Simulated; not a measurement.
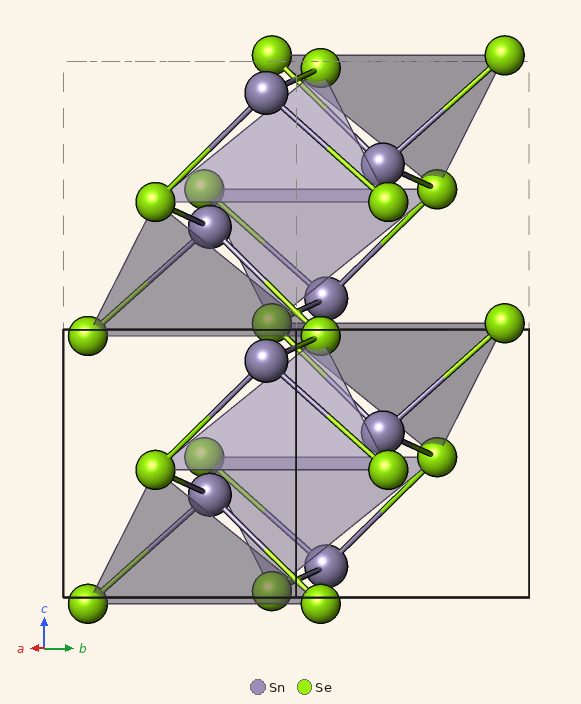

Crystal structure, polyhedral style, seen along [110]. Solid lines give the conventional unit cell, repeated here 1×1×2 times. Some neighbours outside the box are added.

Cell dimensions are a = 11.97 Å, b = 4.21 Å, c = 4.57 Å, α = 90.00°, β = 90.00°, γ = 90.00°.

The composition is SnSe.

### Which atoms are bonded to Sn?

Three Se in a trigonal pyramidal arrangement at about 2.8 Å.

### In how many dimensions do the bonds extend?

The bonds build SnSe layers parallel to (100).

Starting structure: a structure as deposited in the Crystallography Open Database. The cell was then strained or its atoms displaced on purpose. The program was used for an electronic-structure calculation on it.

Run time: the PBE single point behind this (8 atoms in its input) took 35 s (wall time) on 2 threads of Arm Neoverse V1, with a peak memory of 0.87 GiB. The host was shared, and the program was a development build.
